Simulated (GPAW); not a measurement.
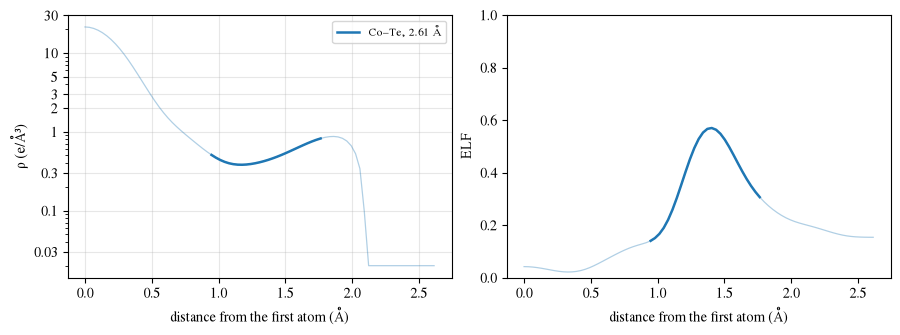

*CoTe. Valence pseudo-density and ELF along straight lines between neighbouring atoms. Thin, pale parts lie inside the atomic spheres.*

Space group P6₃/mmc; computed pressure about −7 GPa in this cell; spin-polarised.

The calculation used GPAW 26.7.0, Kohn-Sham DFT of a periodic cell, WC, PAW data sets made by gpaw-setup for the functional.

In a PAW calculation such maps are meaningful between the atoms, not at the nuclei.

Question: What can be read from the curves?

Answer: Co–Te (2.61 Å): the density is about 0.41 e/Å³ at the midpoint; the ELF reaches about 0.55 near the midpoint.

Timing: the GPAW run behind this (4 atoms in its input) took 73 s (wall time) on one thread of Arm Neoverse V1. The host was shared, so the time is rough.
